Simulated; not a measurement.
**What a change does: single-point calculation on Al2O3**

System: Al2O3 (P-3m1, 5 atoms in the cell).
Method of run A: DFT LDA, scalar-relativistic, plane waves, PAW, no spin polarisation.

The structure derives from a Materials Project entry. Text and figures count atoms from 1; the logs count them from 0 in places.

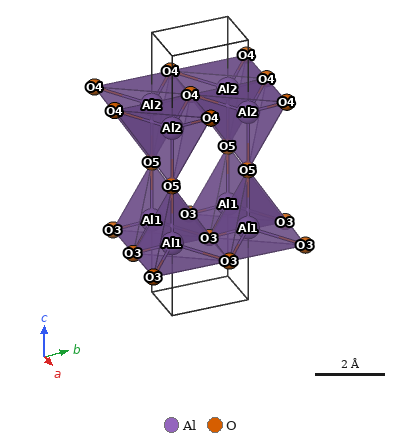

The structure as given in the input (polyhedral view of the cell of the calculation, seen slightly off an axis; polyhedra are completed across the faces of the cell; atoms are numbered from 1 in the order of the input).

Input file, run A:
```yaml
crystal:
  lattice:
    - [2.9688049586, 0.0, 0.0]
    - [-1.4844024793, 2.571060513, 0.0]
    - [0.0, 0.0, 7.8250652405]
  atoms:
    - { symbol: Al, position: [0.0, 0.0, 0.277951] }
    - { symbol: Al, position: [0.0, 0.0, 0.722049] }
    - { symbol: O, position: [0.3333333333, 0.6666666667, 0.199454] }
    - { symbol: O, position: [0.6666666667, 0.3333333333, 0.800546] }
    - { symbol: O, position: [0.0, 0.0, 0.5] }
basis:
  ecutwfc: 420
kpoints:
  mp_grid: { grid: [12, 12, 4] }
hamiltonian:
  xc: lda
scf:
  occupations: { method: gaussian, width: 0.05 }
output:
  forces: true
  stress: true
  eigenvalues: true
  write_density: true
  write_potential: true
  elf: true
  volumetric_format: npy
```

Command:
```bash
dft run input.yaml --threads 1 --pin off --max-ram 2560MiB --backend cpu --events-out ev --progress --plain --runs-dir out
```

Hardware: 1 thread of Intel Xeon @ 2.50GHz (Skylake/Cascade Lake), 189 GiB of memory available, shared host.

Output, shortened to warnings, some set-up lines, iterations and results (run A):
```
Basis set: ecut = 420 eV, 1143 PW (Γ)
Symmetry: 12 space group operations
k-points: 69 of 576
Initial density: superposition of atomic densities (neutral atoms: chi_scale 0, normalization atom), corrected by the library's trained network
[...]
SCF iter   1: F=—  HF=-2698.005599 eV  |F-HF|=—  |Δ(HF+E_count)|=         —  Δρ=1.63e-2  dr2=1.52e-1  ethr=1.77e-3  ⟨swp⟩=6.0  Hψ=6952  notcnv=0
SCF iter   2: F=—  HF=-2697.971743 eV  |F-HF|=—  |Δ(HF+E_count)|=   3.39e-2  Δρ=9.69e-3  dr2=3.29e-2  ethr=6.34e-4  ⟨swp⟩=2.4  Hψ=2647  notcnv=0  defer=69
SCF iter   3: F=—  HF=-2697.961570 eV  |F-HF|=—  |Δ(HF+E_count)|=   1.02e-2  Δρ=1.79e-3  dr2=8.33e-4  ethr=1.37e-4  ⟨swp⟩=2.0  Hψ=1997  notcnv=0  defer=69
SCF iter   4: F=—  HF=-2697.961245 eV  |F-HF|=—  |Δ(HF+E_count)|=   3.25e-4  Δρ=3.09e-4  dr2=5.22e-5  ethr=3.47e-6  ⟨swp⟩=2.3  Hψ=1953  notcnv=0  defer=69
SCF iter   5: F=—  HF=-2697.961233 eV  |F-HF|=—  |Δ(HF+E_count)|=   1.19e-5  Δρ=7.60e-5  dr2=3.99e-6  ethr=2.18e-7  ⟨swp⟩=2.5  Hψ=1772  notcnv=0  defer=69
SCF iter   6: F=—  HF=-2697.961233 eV  |F-HF|=—  |Δ(HF+E_count)|=   6.35e-7  Δρ=2.27e-5  dr2=1.51e-7  ethr=1.66e-8  ⟨swp⟩=2.5  Hψ=1548  notcnv=0  defer=69
SCF iter   7: F=-2697.961233 eV  HF=-2697.961233 eV  |F-HF|=4.37e-9  |Δ(HF+E_count)|=   2.81e-8  Δρ=4.58e-6  dr2=9.17e-9  ethr=4.17e-10  ⟨swp⟩=12.3  Hψ=7756  notcnv=0
SCF 1 converged in 7 iterations: F = -2697.961233 eV  dr2 = 9.17e-9
SCF converged after 7 iterations
Free energy (F): -2697.961233 eV
Harris-Foulkes:  -2697.961233 eV  (|F-HF|=4.37e-9)
Internal energy: -2697.961233 eV  (E = F + TS)
E sigma→0 (E₀):  -2697.961233 eV
Fermi energy:    5.996989 eV
--- Per-component energies (eV) ---
  E_band       = -66.006967
  E_kinetic    = 577.314950
  E_local      = -1336.545311  (includes V_loc(G=0)·N_el)
  E_nonlocal   = 170.336233
  E_hartree    = 491.578219
  E_xc         = -297.498677
  E_vxc        = -339.983159  (∫ρ·V_xc dr)
  E_paw        = -1329.771628  (= ΣΔE_a)
  E_vpaw       = -120.295910  (= ΣTr[D̂ρ^β])
  E_aug_tail   = 0.007732  (compensation charges beyond the density's cutoff)
  E_ewald      = -973.784948
  E_core_change = 0.402198  (= ΣΔE_core)
  E_smearing   = -0.000000  (= −TS)
  E_closure    = 0.000000  (closes the sum)
  Σ components = -2697.961233   (vs F -2697.961233, Δ=0.00e0)
--- Forces (eV/Å), atoms counted from 1 ---
  atom   1  Al     0.00000000    -0.00000000     1.72276778
  atom   2  Al     0.00000000     0.00000000    -1.72276778
  atom   3  O      0.00000000     0.00000000     0.47450411
  atom   4  O      0.00000000    -0.00000000    -0.47450411
  atom   5  O      0.00000000     0.00000000     0.00000000
  max |Σ_I F_I| component: 4.44e-16 eV/Å
--- Stress (GPa, compression-positive) ---
       -2.071060       0.000000       0.000000
        0.000000      -2.071060      -0.000000
        0.000000      -0.000000     -22.873253
  P = ⅓ Tr σ = -9.0051 GPa (-90.051 kbar)
```

The input of run B differs as follows (lines with − go, lines with + come):
```diff
-  mp_grid: { grid: [12, 12, 4] }
+  mp_grid: { grid: [8, 8, 3] }
-  xc: lda
+  xc: pbe
-  write_density: true
-  write_potential: true
-  elf: true
-  volumetric_format: npy
```

How does run B compare with run A?

The total energies belong to different methods, so their difference says nothing on which is more stable or more accurate. The gap on the mesh goes from 1.67 to 1.77 eV. The pressure goes from −9.01 to −1.20 GPa. The largest force goes from 1.723 to 1.689 eV/Å. The functional changes from LDA to PBE. The number of SCF iterations is the same. The irreducible k-points go from 69 to 25. On the same kind of shared host run B took about 0.36 times as long.

Output, shortened to warnings, some set-up lines, iterations and results (run B):
```
Basis set: ecut = 420 eV, 1143 PW (Γ), exchange–correlation on 40×40×108 points (8 copies of the dense FFT grid, shifted against one another)
Symmetry: 12 space group operations
k-points: 25 of 192
Initial density: superposition of atomic densities (neutral atoms: chi_scale 0, normalization atom), corrected by the library's trained network
[...]
SCF iter   1: F=—  HF=-2783.472302 eV  |F-HF|=—  |Δ(HF+E_count)|=         —  Δρ=2.31e-3  dr2=7.20e-3  ethr=1.77e-3  ⟨swp⟩=6.0  Hψ=2478  notcnv=0
SCF iter   2: F=—  HF=-2783.471833 eV  |F-HF|=—  |Δ(HF+E_count)|=   4.69e-4  Δρ=2.25e-3  dr2=2.27e-3  ethr=3.00e-5  ⟨swp⟩=2.8  Hψ=1006  notcnv=0  defer=25
SCF iter   3: F=—  HF=-2783.471653 eV  |F-HF|=—  |Δ(HF+E_count)|=   1.80e-4  Δρ=8.46e-4  dr2=3.50e-4  ethr=9.48e-6  ⟨swp⟩=2.2  Hψ=621  notcnv=0
SCF iter   4: F=—  HF=-2783.471740 eV  |F-HF|=—  |Δ(HF+E_count)|=   8.68e-5  Δρ=4.14e-4  dr2=5.94e-5  ethr=1.46e-6  ⟨swp⟩=2.2  Hψ=550  notcnv=0
SCF iter   5: F=—  HF=-2783.472135 eV  |F-HF|=—  |Δ(HF+E_count)|=   3.95e-4  Δρ=1.24e-4  dr2=4.52e-6  ethr=2.48e-7  ⟨swp⟩=2.0  Hψ=650  notcnv=0
SCF iter   6: F=—  HF=-2783.472138 eV  |F-HF|=—  |Δ(HF+E_count)|=   3.73e-6  Δρ=2.96e-5  dr2=2.09e-7  ethr=1.88e-8  ⟨swp⟩=2.0  Hψ=594  notcnv=0
SCF iter   7: F=-2783.472139 eV  HF=-2783.472139 eV  |F-HF|=1.14e-8  |Δ(HF+E_count)|=   3.55e-7  Δρ=5.08e-6  dr2=9.41e-9  ethr=4.17e-10  ⟨swp⟩=5.2  Hψ=1805  notcnv=0
SCF 1 converged in 7 iterations: F = -2783.472139 eV  dr2 = 9.41e-9
SCF converged after 7 iterations
Free energy (F): -2783.472139 eV
Harris-Foulkes:  -2783.472139 eV  (|F-HF|=1.14e-8)
Internal energy: -2783.472139 eV  (E = F + TS)
E sigma→0 (E₀):  -2783.472139 eV
Fermi energy:    6.432543 eV
--- Per-component energies (eV) ---
  E_band       = -58.613100
  E_kinetic    = 581.895062
  E_local      = -1337.839431  (includes V_loc(G=0)·N_el)
  E_nonlocal   = 163.323291
  E_hartree    = 496.923614
  E_xc         = -303.256925
  E_vxc        = -343.459736  (∫ρ·V_xc dr)
  E_paw        = -1410.740388  (= ΣΔE_a)
  E_vpaw       = -116.388391  (= ΣTr[D̂ρ^β])
  E_aug_tail   = 0.007587  (compensation charges beyond the density's cutoff)
  E_ewald      = -973.784948
  E_smearing   = -0.000000  (= −TS)
  E_closure    = -0.000000  (closes the sum)
  Σ components = -2783.472139   (vs F -2783.472139, Δ=0.00e0)
--- Forces (eV/Å), atoms counted from 1 ---
  atom   1  Al     0.00000000    -0.00000000     1.68865034
  atom   2  Al     0.00000000     0.00000000    -1.68865034
  atom   3  O      0.00000000     0.00000000     0.07081628
  atom   4  O     -0.00000000    -0.00000000    -0.07081628
  atom   5  O     -0.00000000     0.00000000     0.00000000
  max |Σ_I F_I| component: 2.22e-16 eV/Å
--- Stress (GPa, compression-positive) ---
        5.885088       0.000000       0.000000
        0.000000       5.885088      -0.000000
        0.000000      -0.000000     -15.357775
  P = ⅓ Tr σ = -1.1959 GPa (-11.959 kbar)
```

The two runs side by side:

```csv
quantity,run A,run B
outcome,converged,converged
free energy per atom (eV),−539.5922,−556.6944
gap on the mesh (eV),1.67,1.77
pressure (GPa),−9.01,−1.20
largest force (eV/Å),1.723,1.689
SCF iterations,7,7
irreducible k-points,69,25
plane waves at Γ,1143,1143
wall time (shared host),7.5 s,2.7 s
```

For run B: These settings are looser than, or depart from, a standard set-up, so the numbers are not reference values for this system.
